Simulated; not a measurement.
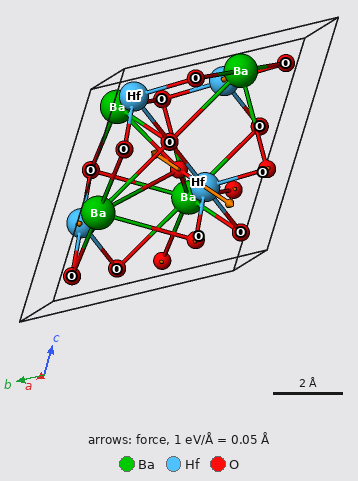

Starting geometry of a defect cell of composition Ba4Hf4O11 (cell charge +2) (started half-way along a vacancy jump, in the symmetry of that start) with the computed forces as orange arrows. The picture is a ball-and-stick view of the cell of the calculation (origin shifted), seen from a free direction.

All numbers below come from DFT PBE, scalar-relativistic, plane waves, PAW. Set-up: plane-wave cutoff 420 eV; k-point mesh 4 × 4 × 4; occupations gaussian; smearing width 0.05 eV; no spin polarisation; atoms relaxed in a fixed cell; force threshold 0.02 eV/Å; at most 60 steps.

Q: What follows when this structure is relaxed?

A: It isn't relaxed: the largest force vector, on a Hf atom, is 32.72 eV/Å. The final displacements have little in common with the starting forces (cosine between the two patterns 0.11). After 9 accepted moves (10 points after the start) the energy has fallen by 7.157 eV per cell of the calculation. Largest force component: 23 eV/Å at the start, 0.014 eV/Å at the end. 1 step only repeated the SCF at the same geometry. The largest move is that of an O atom, 1.26 Å along [0 1 −1]. By element the largest moves are O 1.26 Å, Hf 0.20 Å, Ba 0.08 Å. The cell stays as it was. Near-neighbour distances that change, for instance: Hf–O 3.325 → 2.159 Å, Ba–O 3.934 → 3.103 Å, Hf–O 1.487 → 2.076 Å, Ba–O 2.576 → 2.850 Å. New near contacts form: Hf–O (3.33 → 2.16 Å). Bond angles that change, for instance: O–Hf–O 135.0° → 98.4°, Ba–O–Hf 125.3° → 96.7°, O–Hf–O 135.0° → 163.1°. The run took 9.1 min on 4 threads of Arm Neoverse V1, on a shared host, peak memory 1.5 GiB.

Limits of the set-up: the periodic images lie only 7.3 Å apart, so the values are limited by the cell's size; the cell is charged, on a uniform background, and energies carry no finite-size correction.
